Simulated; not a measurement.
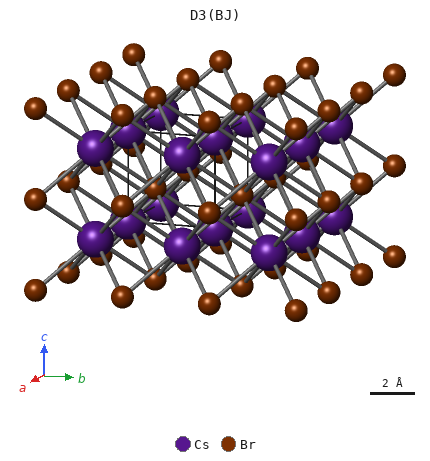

A crystal of CsBr (set up in Pm-3m), relaxed (cell and atoms) with several dispersion corrections. The picture shows the result with D3(BJ). A ball-and-stick model of the cell of the calculation, repeated 2 × 2 × 1 with one cell outlined, seen slightly off an axis.

Computed with an electronic-structure code: PBE, built-in PAW. Settings: plane-wave cutoff 420 eV; k-point mesh 6 × 6 × 6; occupations fermi-dirac; smearing width 0.05 eV; no spin polarisation; cell and atoms relaxed; force threshold 0.01 eV/Å.

```
dispersion correction  volume (Å³/atom)  a (Å)
               D3(BJ)            39.833  4.303
                 none            42.201  4.387
                   D4                 ?      ?
           D3(BJ)-ATM            40.064  4.311
```

Question: One row is withheld. What does the calculation give there?

Answer: With D4 the volume falls between D3(BJ)-ATM (40.064) and none (42.201). The calculation gives 40.468 Å³/atom (a = 4.326 Å). In order of volume: D3(BJ) < D3(BJ)-ATM < D4 < none; the spread is 5.9 %.

Whether another phase lies lower wasn't checked.

Timing: 4 timed runs behind this (inputs of 2 atoms) needed 1.6 to 2.8 s of wall time each, on 2 threads of Arm Neoverse V2. Of these: PBE+D4 cell relaxation, 1.6 s; PBE+D3(BJ) cell relaxation, 2.8 s; PBE cell relaxation, 2.8 s. The times give a sense of scale, and aren't a controlled comparison. The hosts were shared with other jobs. The program was a development build.
